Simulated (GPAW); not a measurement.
# CoPd (R-3m) in GPAW: equation of state with LDA

Aim: the equation of state of CoPd with LDA.

All numbers are computed with GPAW 26.7.0; they aren't measurements. Logs are shortened: lines on timing, memory, paths and dates and some standing lists are left out, and cuts for length are marked. The log counts tension as positive stress, the text compression.

### Step 1. The crystal as given

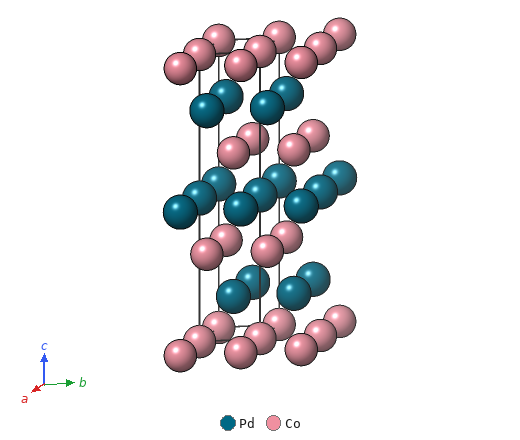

The structure, seen slightly off an axis (palladium blue, cobalt pink).

The cell comes from a database or a generator and needn't be the stable form of this composition.

### Step 2. Equation of state, LDA, collinear spin, ferromagnetic start

The input, run.py:

```python
from ase import Atoms
from ase.eos import EquationOfState
from ase.io import Trajectory
from ase.units import GPa
from ase.parallel import parprint
from gpaw import GPAW, PW

atoms = Atoms(['Pd', 'Co'],
              cell=[[1.3459330638, 0.7770748167, 4.2939193827],
                    [-1.3459330638, 0.7770748167, 4.2939193827],
                    [0.0, -1.5541496334, 4.2939193827]],
              scaled_positions=[[0.5, 0.5, 0.5],
                                [0.0, 0.0, 0.0]],
              pbc=True)
atoms.set_initial_magnetic_moments([0.0, 2.0])

traj = Trajectory('eos.traj', 'w')
volumes, energies = [], []
for x in [0.94, 0.96, 0.98, 1.0, 1.02, 1.04, 1.06]:
    a = atoms.copy()
    a.set_cell(atoms.cell * x**(1 / 3), scale_atoms=True)
    calc = GPAW(mode=PW(600),
                xc='LDA',
                kpts={'size': (8, 8, 8), 'gamma': True},
                occupations={'name': 'fermi-dirac', 'width': 0.05},
                nbands=25,
                convergence={'density': 1e-05, 'energy': 1e-05},
                maxiter=150,
                txt=f'eos-{x:.2f}.txt')
    a.calc = calc
    energies.append(a.get_potential_energy(force_consistent=True))
    volumes.append(a.get_volume())
    p = -a.get_stress()[:3].mean() / GPa
    calc.write(f'eos-{x:.2f}.gpw')
    traj.write(a)
    parprint(f'{x:.2f} {volumes[-1]:10.4f} A^3 {energies[-1]:14.6f} eV {p:9.3f} GPa', flush=True)

v0, e0, B = EquationOfState(volumes, energies, eos='birchmurnaghan').fit()
parprint(f'V0 = {v0:.4f} A^3, E0 = {e0:.6f} eV, B0 = {B / GPa:.2f} GPa')
```

Potentials or basis: the program's PAW data sets (release 1.2.1) made for this functional, pw.

Launch:

```sh
> OMP_NUM_THREADS=1 mpirun -n 4 gpaw python run.py
```

Log:

```text
__  _  _
 | _ |_)|_||  |
 |__||  | ||/\| - 26.7.0

Input parameters:
  mode=PW(ecut=600.0),
  convergence={'density': 1e-05, 'energy': 1e-05},
  kpts=MonkhorstPack(size=(8, 8, 8), gamma=True),
  maxiter=150,
  nbands=25,
  occupations=Occupations(name='fermi-dirac', width=0.05),
  xc=XC(name='LDA')

Diagonalizing LCAO Hamiltonian
Converting LCAO to pw mode

       Pd

       Co

Atoms  # Å, Bohr magnetons
|   | symbol |         x |        y |        z |    initial magnetic moments |
|---|--------|-----------|----------|----------|-----------------------------|
| 0 |     Pd | -0.000000 | 0.000000 | 6.353829 | ( 0.0000,  0.0000,  0.0000) |
| 1 |     Co |  0.000000 | 0.000000 | 0.000000 | ( 0.0000,  0.0000,  2.0000) |

Unit cell  # Å
| periodic |         x |         y |        z |  lengths |    angles |
|----------|-----------|-----------|----------|----------|-----------|
|      yes |  1.327743 |  0.766573 | 4.235886 | 4.504805 | 34.283798 |
|      yes | -1.327743 |  0.766573 | 4.235886 | 4.504805 | 34.283798 |
|      yes |  0.000000 | -1.533145 | 4.235886 | 4.504805 | 34.283798 |

Number of symmetries: 12
Symmetry operations  # r_c * U_cc + t_c -> r_c
|    | kind |            matrix            |
|----|------|------------------------------|
|  0 |  E   |  1, 0, 0,  0, 1, 0,  0, 0, 1 |
|  1 |  σ   |  1, 0, 0,  0, 0, 1,  0, 1, 0 |
|  2 |  σ   |  0, 1, 0,  1, 0, 0,  0, 0, 1 |
|  3 |  C3  |  0, 1, 0,  0, 0, 1,  1, 0, 0 |
|  4 |  C3  |  0, 0, 1,  1, 0, 0,  0, 1, 0 |
|  5 |  σ   |  0, 0, 1,  0, 1, 0,  1, 0, 0 |
|  6 |  C2  |  0, 0,-1,  0,-1, 0, -1, 0, 0 |
|  7 |  S6  |  0, 0,-1, -1, 0, 0,  0,-1, 0 |
|  8 |  S6  |  0,-1, 0,  0, 0,-1, -1, 0, 0 |
|  9 |  C2  |  0,-1, 0, -1, 0, 0,  0, 0,-1 |
| 10 |  C2  | -1, 0, 0,  0, 0,-1,  0,-1, 0 |
| 11 |  i   | -1, 0, 0,  0,-1, 0,  0, 0,-1 |

BZ-sampling:
  Number of BZ points: 512
  Number of IBZ points: 65

  Monkhorst-Pack size: [8, 8, 8]
  Monkhorst-Pack shift: [0.0625, 0.0625, 0.0625]

K-points  # in reciprocal-cell coordinates
|     |                                coordinates |     weight |
|-----|--------------------------------------------|------------|
|   0 | (  0.00000000,   0.00000000,   0.00000000) | 0.00195312 |
|   1 | (  0.12500000,   0.00000000,  -0.12500000) | 0.01171875 |
|   2 | (  0.12500000,   0.00000000,   0.00000000) | 0.01171875 |
|   3 | (  0.12500000,   0.12500000,  -0.12500000) | 0.01171875 |
|   4 | (  0.12500000,   0.12500000,   0.00000000) | 0.01171875 |
|   5 | (  0.12500000,   0.12500000,   0.12500000) | 0.00390625 |
|   6 | (  0.25000000,  -0.12500000,  -0.12500000) | 0.01171875 |
|   7 | (  0.25000000,   0.00000000,  -0.25000000) | 0.01171875 |
|   8 | (  0.25000000,   0.00000000,  -0.12500000) | 0.02343750 |
|   9 | (  0.25000000,   0.00000000,   0.00000000) | 0.01171875 |
| ... |                                            |            |
|  64 | (  0.50000000,   0.50000000,   0.50000000) | 0.00195312 |

Plane wave coefficients: 880
Cutoff: 600.0 eV

Spin-components: 2 (collinear spins)
Bands:           25
Projectors:      12
Spin-degeneracy: 1
Datatype:        complex128

Parallelization:
  kpt:    4
  domain: 1
  band:   1

Density:
  Valence electrons: 25.0
  Components: 2
  Grid points: [27 27 27]
  Charge: 0.0  # |e|

Potential:
  Grid points: [27 27 27]

species:
  Pd:
    name:    Palladium
    Z:       46.0
    valence: 16
    core:    30
    charge:  0.0  # [|e|]
    compensation charges:
      type: gauss
      rc: 0.38  # [Å]
      lmax: 2
    cutoffs:
      filter: 2.38  # [Å]
      core: 2.28  # [Å]
    projectors
    | kind |    occ | energy [eV] | rcut [Å] |
    |------|--------|-------------|----------|
    |   5s |  0.000 |      -3.604 |    1.228 |
    |   4p |  6.000 |     -51.371 |    1.360 |
    |   5p |  0.000 |      -0.356 |    1.360 |
    |   4d | 10.000 |      -4.308 |    1.228 |
    |    s |        |      23.607 |    1.228 |
    |    d |        |      22.904 |    1.228 |

    Using partial waves for Pd as LCAO basis

  Co:
    name:    Cobalt
    Z:       27.0
    valence: 9
    core:    18
    charge:  0.0  # [|e|]
    compensation charges:
      type: gauss
      rc: 0.32  # [Å]
      lmax: 2
    cutoffs:
      filter: 1.87  # [Å]
      core: 2.55  # [Å]
    projectors
    | kind |    occ | energy [eV] | rcut [Å] |
    |------|--------|-------------|----------|
    |   4s |  2.000 |      -5.672 |    1.005 |
    |   4p |  0.000 |      -1.387 |    1.058 |
    |   3d |  7.000 |      -8.461 |    1.005 |
    |    s |        |      21.539 |    1.005 |
    |    p |        |      25.825 |    1.058 |
    |    d |        |      18.750 |    1.005 |

    Using partial waves for Co as LCAO basis

Reference energy: -174936.344802  # eV

eigensolver:
  PPCG
  Converge bands: occupied
  niter=2

density mixing:
  MSR1-Mixer
  Pratt-step length: 0.05
  Maximum mixing coefficient: 0.75
  Old densities: 10
  SVD Regularization: 0.005
  Good broyden scale: 1.0
  Trust region scale: 1.0
  Backstep threshold: 4.0
  History deletion threshold: 6.0
  Fourier metric: weight=20.0, sigma=0.015

occupation numbers:
  Fermi-Dirac:
    width: 0.0500  # eV

poisson solver:
  ecut: 4800.0  # eV

xc functional:
  name: None

convergence criteria:
- Maximum integral of absolute [dens]ity change: 1e-05 electrons / valence electron
- Maximum [total energy] change in last 3 cyles: 1e-05 eV / valence electron
- Maximum integral of absolute [eigenst]ate change: 4e-08 eV^2 / valence electron
maximum number of iterations: 150

SCF iterations
|iter     | |      energy | eigst |  dens |  magmom |
|---------|-|-------------|-------|-------|---------|
|iter:   1| |  -24.235344 | +0.18 |       |  +2.0017|
|iter:   2| |  -16.028290 | -1.41 | -0.48 |  +1.9191|
|iter:   3| |  -14.913927 | -1.78 | -0.79 |  +1.8919|
|iter:   4| |  -14.865868 | -1.79 | -1.09 |  +1.9516|
|iter:   5| |  -14.385665 | -2.17 | -0.97 |  +1.9638|
|iter:   6| |  -14.372167 | -3.59 | -1.52 |  +2.0174|
|iter:   7| |  -14.364061 | -3.29 | -1.59 |  +2.1365|
|iter:   8| |  -14.366776 | -3.94 | -1.97 |  +2.2207|
|iter:   9| |  -14.367390 | -4.76 | -2.36 |  +2.2494|
|iter:  10| |  -14.367275 | -5.83 | -2.82 |  +2.2491|
|iter:  11| |  -14.367268c| -6.34 | -3.26 |  +2.2507|
|iter:  12| |  -14.367275c| -7.58c| -3.59 |  +2.2523|
|iter:  13| |  -14.367276c| -7.76c| -3.76 |  +2.2520|
|iter:  14| |  -14.367276c| -7.63c| -4.32 |  +2.2517|
|iter:  15| |  -14.367276c| -8.82c| -4.91 |  +2.2516|
|iter:  16| |  -14.367276c| -9.44c| -5.34c|  +2.2516|

Converged in 16 steps
Energy contributions relative to reference atoms: (reference = -174936.344802)

Energy contributions:
  Kinetic:           5.431537
  Coulomb:          -8.309627
  Zero:             -0.248477
  External:          0.000000
  Xc:              -11.233233
  Entropy:          -0.014952
  Spinorbit:         0.000000
  ----------------------------
  Free energy:     -14.374752
  Extrapolated:    -14.367276

dipole moment: (0.000000, 0.000000, -34.399657)  # |e|*Ang

Total magnetic moment: (0.000000, 0.000000, 2.251598)

Local magnetic moments
|        x |        y |        z |
|----------|----------|----------|
| 0.000000 | 0.000000 | 0.369921 |  # Pd   0
| 0.000000 | 0.000000 | 1.896176 |  # Co   1

Fermi level: 9.799
Eigenvalues  # (at kpt = [0.000, 0.000, 0.000])
| band index |      eig [eV] | occ [0-1] |      eig [eV] | occ [0-1] |
|------------|---------------|-----------|---------------|-----------|
|          0 |       -40.714 |     1.000 |       -40.392 |     1.000 |
|        ... |               |           |               |           |
|          5 |         6.284 |     1.000 |         6.646 |     1.000 |
|          6 |         6.284 |     1.000 |         6.646 |     1.000 |
|          7 |         6.953 |     1.000 |         7.924 |     1.000 |
|          8 |         6.953 |     1.000 |         7.924 |     1.000 |
|          9 |         6.998 |     1.000 |         8.354 |     1.000 |
|         10 |         8.124 |     1.000 |         9.591 |     0.985 |
[... 8 lines left out ...]
|         19 |        30.899 |     0.000 |        31.269 |     0.000 |
|         20 |        34.734 |     0.000 |        34.760 |     0.000 |
|        ... |               |           |               |           |
|         24 |        35.157 |     0.000 |        35.617 |     0.000 |

No gap
No difference between direct/indirect transitions

Stress tensor  # eV/Ang^3
|        x |         y |         z |
|----------|-----------|-----------|
| 0.056923 |  0.000000 |  0.000000 |
| 0.000000 |  0.056923 | -0.000000 |
| 0.000000 | -0.000000 |  0.059730 |

# Writing to eos-0.96.gpw (mode='')
```

stdout:

```text
<dir> UserWarning: The angles between your unit-cell vectors are 34.3, 34.3 and 34.3 degrees.  Results may be wrong!  Please Niggli-reduce your unit-cell so that the angles are closer to 90 degrees:

  from ase.build import niggli_reduce
  niggli_reduce(atoms)

  warnings.warn(
<dir> UserWarning: The angles between your unit-cell vectors are 34.3, 34.3 and 34.3 degrees.  Results may be wrong!  Please Niggli-reduce your unit-cell so that the angles are closer to 90 degrees:

  from ase.build import niggli_reduce
  niggli_reduce(atoms)
[... 13 lines left out ...]
  warnings.warn(
0.94    25.3291 A^3     -14.396949 eV    -5.001 GPa
0.96    25.8680 A^3     -14.374752 eV    -9.270 GPa
0.98    26.4069 A^3     -14.338982 eV   -13.005 GPa
1.00    26.9458 A^3     -14.291440 eV   -16.262 GPa
1.02    27.4847 A^3     -14.233706 eV   -19.092 GPa
1.04    28.0237 A^3     -14.167013 eV   -21.548 GPa
1.06    28.5626 A^3     -14.092495 eV   -23.679 GPa
<dir> UserWarning: The minimum volume of your fit is not in your volumes.  You may not have a minimum in your dataset!
  warnings.warn(
<dir> UserWarning: The minimum volume of your fit is not in your volumes.  You may not have a minimum in your dataset!
  warnings.warn(
<dir> UserWarning: The minimum volume of your fit is not in your volumes.  You may not have a minimum in your dataset!
  warnings.warn(
<dir> UserWarning: The minimum volume of your fit is not in your volumes.  You may not have a minimum in your dataset!
  warnings.warn(
V0 = 24.8410 A^3, E0 = -14.403828 eV, B0 = 238.92 GPa
```

Run time: 5.3 min. Hardware: 4 MPI ranks of Arm Neoverse V2, shared host; peak memory 0.34 GiB.

What came out:

```yaml
Equilibrium_volume: "12.42 Å³/atom (rough: see the caveat)"
Bulk_modulus_at_fixed_shape_and_positions: 239 GPa (rough)
```

Energy against volume, from the lowest point:
```tsv
volume (Å³/atom)	energy (meV/atom)
12.665	0.00
12.934	11.10
13.203	28.98
13.473	52.75
13.742	81.62
14.012	114.97
14.281	152.23
```

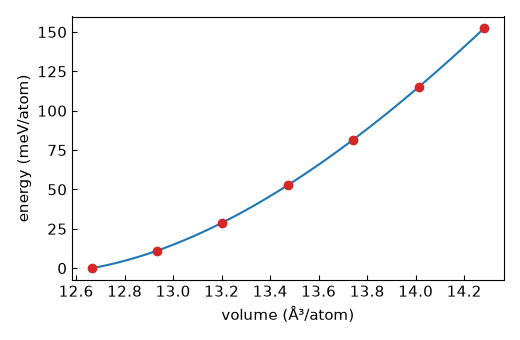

The points and the Birch-Murnaghan fit.

Caveat: the minimum lies outside the volumes run; the cell was scaled at fixed shape and fractional positions, which overstates the stiffness of a crystal with free parameters, most of all of layers and chains; the program warned that so skewed a cell can give wrong results.
